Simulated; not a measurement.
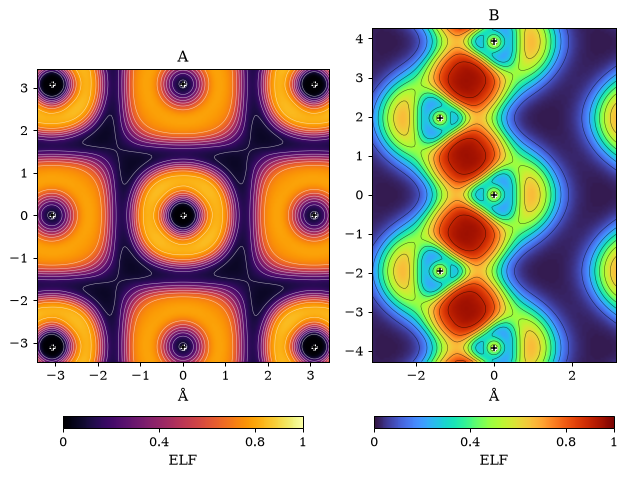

The ELF of 2 systems, each on a plane through atoms (crosses mark nuclei in the plane).

All numbers below come from Kohn-Sham DFT of a periodic cell, PBE, built-in PAW.

System 1: LaSe, the (100) plane of the conventional cell. Space group Fm-3m; computed pressure about −2 GPa in this cell.

```
La Se
1.0
     6.17885    0.00000    0.00000
     0.00000    6.17885    0.00000
     0.00000    0.00000    6.17885
La Se
4 4
Direct
  0.00000 0.00000 0.00000
  0.50000 0.50000 0.00000
  0.50000 0.00000 0.50000
  0.00000 0.50000 0.50000
  0.50000 0.00000 0.00000
  0.00000 0.50000 0.00000
  0.00000 0.00000 0.50000
  0.50000 0.50000 0.50000
```

System 2: Si, the (101) plane of the conventional cell. Space group Fd-3m; a cell that goes back to a database of computed crystals (as listed there, or changed since), not necessarily the ambient phase; computed pressure about −4 GPa in this cell.

```cif
data_structure
_symmetry_space_group_name_H-M 'P 1'
_symmetry_Int_Tables_number 1
_cell_length_a 5.5505
_cell_length_b 5.5505
_cell_length_c 5.5505
_cell_angle_alpha 90.000
_cell_angle_beta 90.000
_cell_angle_gamma 90.000
_cell_volume 171.00
loop_
_atom_site_label
_atom_site_type_symbol
_atom_site_fract_x
_atom_site_fract_y
_atom_site_fract_z
_atom_site_occupancy
Si1 Si 0.00000 0.00000 0.00000 1
Si2 Si 0.50000 0.50000 0.00000 1
Si3 Si 0.50000 0.00000 0.50000 1
Si4 Si 0.00000 0.50000 0.50000 1
Si5 Si 0.25000 0.25000 0.25000 1
Si6 Si 0.75000 0.75000 0.25000 1
Si7 Si 0.75000 0.25000 0.75000 1
Si8 Si 0.25000 0.75000 0.75000 1
```

Match each panel to its system.

Panel A is system 1, LaSe: the plane holds La and Se. La–Se (3.09 Å): the ELF is about 0.20 at the midpoint; no shared electron pair shows on this line. Panel B is system 2, Si: the plane holds Si. Si–Si (2.40 Å): the ELF peaks at about 0.95 between the atoms; a covalent bond.

Cost: of two timed runs behind this (PBE single point; inputs of 2 atoms), the shorter took 1.2 s of wall time and the longer 2.6 s, on one thread of Intel Xeon at 2.3 GHz. Launch command: `dft run input.yaml --threads 1 --pin off --max-ram 3584MiB --backend cpu --events-out ev --progress --plain --runs-dir out`. The hosts were shared with other jobs. The program was a development build.
